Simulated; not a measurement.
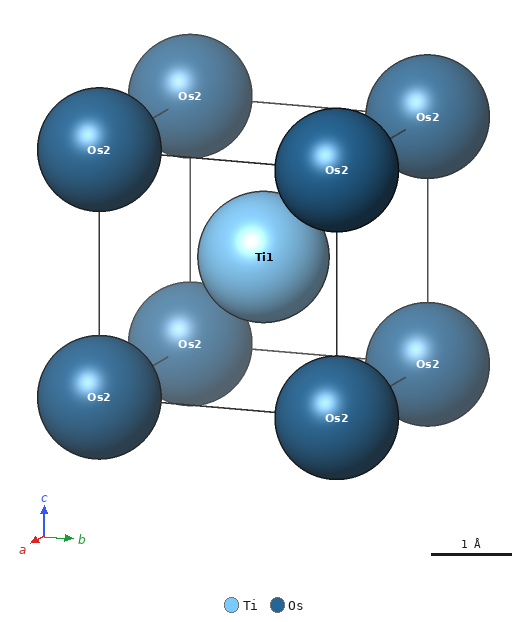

Figure 1. The structure (spheres-only view of the cell of the calculation, seen slightly off an axis; atoms are numbered from 1 in the order of the input). An atom can appear more than once, as a periodic image.

Single-point calculation of TiOs

TiOs (Pm-3m, 2 atoms in the cell), computed with DFT r2SCAN, scalar-relativistic, plane waves, PAW, no spin polarisation.

The structure derives from an entry of the Crystallography Open Database. It belongs to a series of runs on one base structure; here: volume × 1.10. Figures and captions count atoms from 1; the log counts them from 0 in places.

Log
```
Engine: dft, aarch64-unknown-linux-gnu
Pseudopotentials: kind: paw
Pseudopotential: Ti, paw, valence charge 12, recommended cutoff 500 eV (meta_gga), Ti.paw
Pseudopotential: Os, paw, valence charge 16, recommended cutoff 500 eV (meta_gga), Os.paw
Functional definition: r2SCAN
  parameter k0 = 0.174
  parameter k1 = 0.065
  parameter a1 = 4.9479
  exchange = r2scan_x(k0 = k0, k1 = k1, a1 = a1)
  correlation = r2scan_c
Crystal: 2 atoms, lattice volume = 32.169 Å³
Basis set: ecut = 500 eV, 799 PW (Γ), exchange–correlation on 96×96×96 points (64 copies of the dense FFT grid, shifted against one another)
Bands: 18, of which v1, the nominal top of the filled ones, is band 14 counted from 1 (13 counted from 0)
Symmetry: 48 space group operations
Space group: Pm-3m (ITA 221), of the structure as read, at distance tolerance 3.2e-5 Å
k-points: 120 of 2744
Non-local potential: Ti, projectors of the file, l = 0: 3, l = 1: 2, l = 2: 3, l = 3: 1
Non-local potential: Os, projectors of the file, l = 0: 3, l = 1: 2, l = 2: 2, l = 3: 1
PAW form: soft (Blöchl's): semilocal exchange-correlation on the pseudo side does not see the compensation charge
PAW frozen core: Ti, regenerated for the run's functional (the file was generated under x = pbe(κ = 0.804, μ = 0.2195149727645171), c = pbe(β = 0.06672455060314922))
PAW frozen core: Os, regenerated for the run's functional (the file was generated under x = pbe(κ = 0.804, μ = 0.2195149727645171), c = pbe(β = 0.06672455060314922))
PAW one-centre angular grid: Ti, 590 points (default); XC on 160 Gauss nodes
PAW one-centre angular grid: Os, 590 points (default); XC on 160 Gauss nodes
Initial density: superposition of atomic densities (neutral atoms: chi_scale 0, normalization atom), corrected by the library's trained network
Initial wavefunctions: pseudopotential atomic-orbital guess
Functional: x = r2scan, c = r2scan; τ floored in thin density (d = 2e-4 eV/Å³)
SCF iter   1: F=—  HF=-13903.484121 eV  |F-HF|=—  |Δ(HF+E_count)|=         —  Δρ=3.69e-2  dr2=7.57e-1  dr2_τ=8.51e-2  ethr=1.77e-3  ⟨swp⟩=4.2  Hψ=8501  notcnv=0
preconditioner: auto → none  [insulator: Δε(μ)=0.123 eV  Ē_g=4.964 eV  σ=0.100 eV  W_gap=0.58  n_scr=6 (ndim 8)  ℏωp=22.7 eV  f_vac=0.000  D(μ)=0.20/eV (n_scr^D=0)  ε∞_Penn≈21.9]
SCF iter   2: F=—  HF=-13904.346561 eV  |F-HF|=—  |Δ(HF+E_count)|=   8.62e-1  Δρ=1.35e-1  dr2=1.06e1  dr2_τ=8.02e-1  ethr=1.77e-3  ⟨swp⟩=2.9  Hψ=4885  notcnv=0  recentre
SCF iter   3: F=—  HF=-13903.432714 eV  |F-HF|=—  |Δ(HF+E_count)|=   9.14e-1  Δρ=9.31e-3  dr2=3.57e-2  dr2_τ=1.57e-3  ethr=1.77e-3  ⟨swp⟩=2.9  Hψ=4668  notcnv=0
SCF iter   4: F=—  HF=-13903.439333 eV  |F-HF|=—  |Δ(HF+E_count)|=   6.62e-3  Δρ=1.16e-2  dr2=6.66e-2  dr2_τ=2.27e-3  ethr=1.28e-4  ⟨swp⟩=2.0  Hψ=4322  notcnv=0
SCF iter   5: F=—  HF=-13903.431278 eV  |F-HF|=—  |Δ(HF+E_count)|=   8.05e-3  Δρ=5.07e-3  dr2=1.45e-2  dr2_τ=6.38e-4  ethr=1.28e-4  ⟨swp⟩=2.1  Hψ=3084  notcnv=0
SCF iter   6: F=—  HF=-13903.429676 eV  |F-HF|=—  |Δ(HF+E_count)|=   1.60e-3  Δρ=1.25e-3  dr2=8.37e-4  dr2_τ=3.16e-5  ethr=5.19e-5  ⟨swp⟩=1.9  Hψ=2319  notcnv=0
SCF iter   7: F=—  HF=-13903.429576 eV  |F-HF|=—  |Δ(HF+E_count)|=   9.94e-5  Δρ=1.12e-4  dr2=6.77e-6  dr2_τ=2.10e-7  ethr=2.99e-6  ⟨swp⟩=2.0  Hψ=2438  notcnv=0
SCF iter   8: F=—  HF=-13903.429572 eV  |F-HF|=—  |Δ(HF+E_count)|=   4.84e-6  Δρ=4.11e-6  dr2=2.58e-9  dr2_τ=1.12e-9  ethr=3.57e-10  ⟨swp⟩=5.9  Hψ=12725  notcnv=0
SCF iter   9: F=-13903.429572 eV  HF=-13903.429572 eV  |F-HF|=1.82e-11  |Δ(HF+E_count)|=   1.71e-9  Δρ=3.24e-7  dr2=1.93e-11  dr2_τ=1.97e-11  ethr=9.21e-12  ⟨swp⟩=4.3  Hψ=11311  notcnv=0
the search or the solves at the SCF's close seem to have found levels that the self-consistency loop had missed (the run counts 3). By its estimate they hold under 1e-12 electrons; where the run keeps them, the occupations were computed again with them
SCF 1 converged in 9 iterations: F = -13903.429572 eV  dr2 = 1.93e-11
  greatest PAW one-centre occupation: 1.000 electrons in one spin orbital (limit 2), on the Os atom at site 1 (counted from 0), in its partial waves of l = 0
```

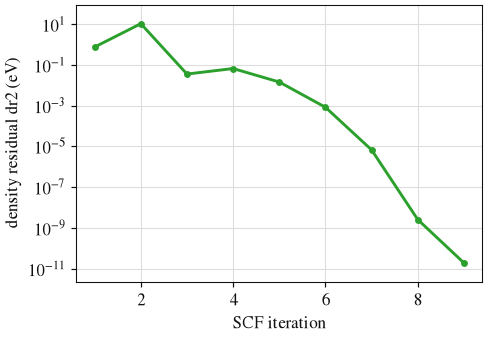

Figure 2. Convergence of the self-consistent field: density residual dr2 against the SCF iteration. The residual comes down, with one marked jump up, by a factor of about 15, at step 2.

```
SCF converged after 9 iterations
Free energy (F): -13903.429572 eV
Harris-Foulkes:  -13903.429572 eV  (|F-HF|=1.82e-11)
Internal energy: -13903.428504 eV  (E = F + TS)
E sigma→0 (E₀):  -13903.429038 eV
Entropy (-TS):   -0.001067 eV (-0.534 meV/atom)
Fermi energy:    18.026595 eV
--- Per-component energies (eV) ---
  E_band       = -313.881163
  E_kinetic    = 830.855955
  E_local      = -1726.996557  (includes V_loc(G=0)·N_el)
  E_nonlocal   = 2.925945
  E_hartree    = 695.829300
  E_xc         = -344.983268
  E_vxc        = -445.643611  (∫ρ·V_xc dr)
  E_paw        = -10094.028498  (= ΣΔE_a)
  E_vpaw       = -394.155471  (= ΣTr[D̂ρ^β])
  E_aug_tail   = -0.000062  (compensation charges beyond the density's cutoff)
  E_vtau       = 27.474167  (kinetic-family band-sum trace: ∫τ·v_τ [+ j·A + Jᵃ·Aᵃ] dr)
  E_ewald      = -3266.392848
  E_core_change = -0.638470  (= ΣΔE_core)
  E_smearing   = -0.001067  (= −TS)
  E_closure    = 0.000000  (closes the sum)
  Σ components = -13903.429572   (vs F -13903.429572, Δ=0.00e0)
--- Forces (eV/Å), atoms counted from 1 ---
  atom   1  Ti     0.00000000    -0.00000000     0.00000000
  atom   2  Os    -0.00000000     0.00000000    -0.00000000
  max |Σ_I F_I| component: 3.85e-29 eV/Å
--- Stress (GPa, compression-positive) ---
      -20.430041       0.000000       0.000000
        0.000000     -20.430041       0.000000
        0.000000       0.000000     -20.430041
  P = ⅓ Tr σ = -20.4300 GPa (-204.300 kbar)
--- Band table (eV; the first three rows and the last of 120) ---
  k-point 0: bands = ["-69.7889", "-41.5998", "-28.5244", "-28.5244", "-28.5244", "-16.6724", "-16.6724", "-16.6724", "9.5377", "13.3142", "13.3142", "16.7730", "16.7730", "16.7730", "19.9457", "19.9457", "21.3636", "21.3636"]
  k-point 1: bands = ["-69.7887", "-41.5992", "-28.5298", "-28.5238", "-28.5238", "-16.6813", "-16.6724", "-16.6724", "9.6439", "13.3648", "13.3861", "16.7512", "16.7512", "16.8099", "19.8469", "19.9798", "21.1483", "21.1483"]
  k-point 2: bands = ["-69.7882", "-41.5975", "-28.5447", "-28.5220", "-28.5220", "-16.7063", "-16.6723", "-16.6723", "9.9545", "13.5140", "13.5899", "16.6921", "16.6921", "16.9183", "19.5642", "20.0735", "20.6385", "20.6385"]
  k-point 119: bands = ["-69.7772", "-41.5576", "-28.6150", "-28.6150", "-28.6150", "-16.8133", "-16.8133", "-16.8133", "14.4342", "14.4342", "14.4342", "16.5767", "16.5767", "16.5767", "19.3935", "19.3935", "20.9467", "20.9467"]
```

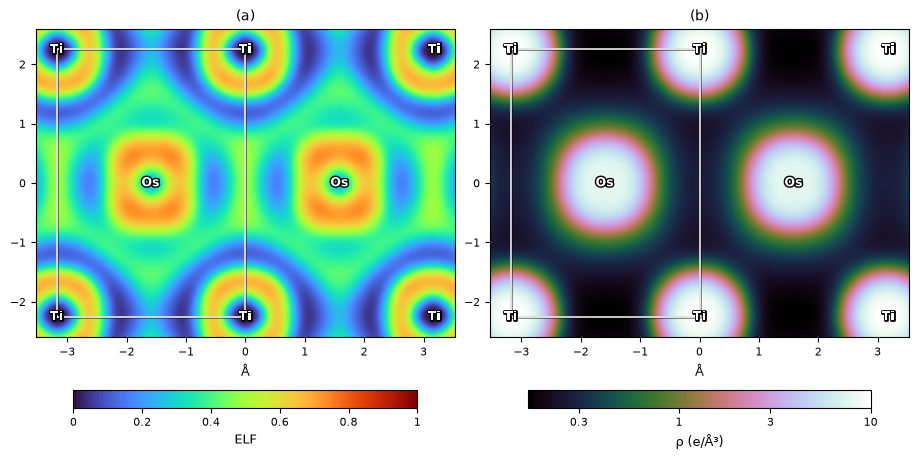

Figure 3. (a) electron localisation function; (b) valence pseudo-density on the (101̄) plane of the conventional cell. Ti–Os (2.75 Å): ρ is about 0.34 e/Å³ halfway, with its minimum of 0.3 e/Å³ about 1.2 Å from Ti; the ELF is about 0.35 at the midpoint (no localised pair between them). Away from the nuclei the density in this plane falls to 0.16 e/Å³ at its lowest. The strong features right at Ti and Os lie inside the PAW spheres (semicore, d or f shells) and say nothing about bonding. The plotted fields are those of the smooth pseudo-waves, so they aren't physical inside the PAW spheres.

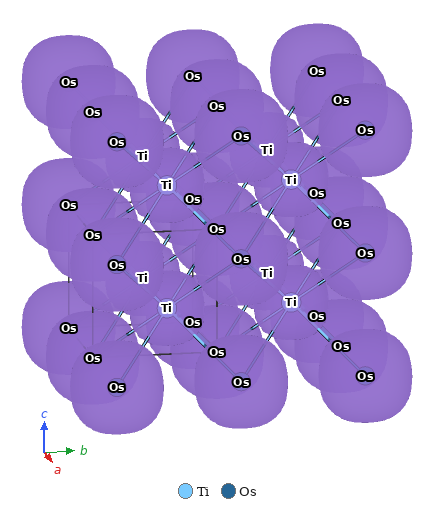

Figure 4. Isosurface of the valence charge density (pseudo) at 0.4 e/Å³ (purple), seen slightly off an axis. Sticks mark near contacts. The outline is the cell set on symmetry axes. At this value the density breaks into separate islands; it holds about 80 % of the electrons treated as valence (semicore included). It is pinched off along the Ti–Os (2.75 Å) contacts. On the grid the lowest density along these lines, outside the cores, is 0.3 e/Å³ (Ti–Os, 2.75 Å).

The run was set up as follows.

Input
```yaml
crystal:
  lattice:
    - [3.1803748141, 0.0, 0.0]
    - [0.0, 3.1803748141, 0.0]
    - [0.0, 0.0, 3.1803748141]
  atoms:
    - { symbol: Ti, position: [0.5, 0.5, 0.5] }
    - { symbol: Os, position: [0.0, 0.0, 0.0] }
basis:
  ecutwfc: 500
kpoints:
  mp_grid: { grid: [14, 14, 14] }
hamiltonian:
  xc: r2scan
scf:
  occupations: { method: gaussian, width: 0.1 }
output:
  forces: true
  stress: true
  eigenvalues: true
  write_density: true
  write_potential: true
  elf: true
  volumetric_format: npy
```

Run as:
```bash
dft run input.yaml --threads 1 --pin off --max-ram 2560MiB --backend cpu --events-out ev --progress --plain --runs-dir out
```

Summary

```json
{"quantity": "outcome", "value": "converged"}
{"quantity": "space group (tolerance 0.01 Å)", "value": "Pm-3m (221)"}
{"quantity": "electrons treated", "value": "28"}
{"quantity": "free energy", "value": "−13903.4296 eV"}
{"quantity": "Fermi energy", "value": "18.027 eV"}
{"quantity": "gap on the k-point mesh", "value": "none (metallic)"}
{"quantity": "pressure", "value": "−20.43 GPa"}
{"quantity": "largest force (length of the vector)", "value": "under 0.001 eV/Å"}
{"quantity": "hardware", "value": "1 thread of Arm Neoverse V1, 24 GiB of memory available, shared host"}
{"quantity": "wall time", "value": "13 s"}
{"quantity": "peak memory", "value": "0.43 GiB"}
```

Spin–orbit coupling is left out, which matters for Os. The cell is under a tension of 20 GPa at this level, so it is not at its volume of zero pressure.
